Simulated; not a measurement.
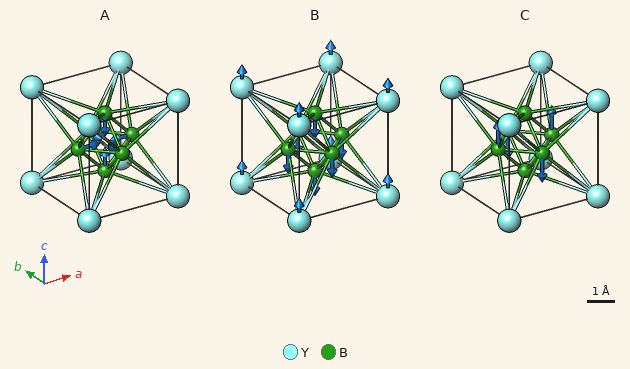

Modes of crystalline YB₆, space group Pm-3m (No. 221), at the zone centre (one member of each degenerate set). Displacements are drawn as blue arrows; their common scale and sign are arbitrary. A ball-and-stick model of the cell of the calculation, seen from a free direction.

Level of theory: DFT LDA, scalar-relativistic, plane waves, PAW.

The frequencies depend somewhat on the k-mesh and the smearing.

> Give the symmetry species and the selection rules of each.

A is A₁g, Raman-active by symmetry (1389 cm⁻¹). B is T₁u, infrared-active by symmetry (110 cm⁻¹). C is T₂u, silent by symmetry (neither infrared- nor Raman-active) (532 cm⁻¹). The crystal has a centre of inversion, so no mode is both. In a metal the free carriers screen the infrared response.

Timing: the LDA phonon run behind this took 61 s of wall time on 2 threads of Arm Neoverse V1, with a peak memory of 1.3 GiB. The host was shared, and the program was a development build.
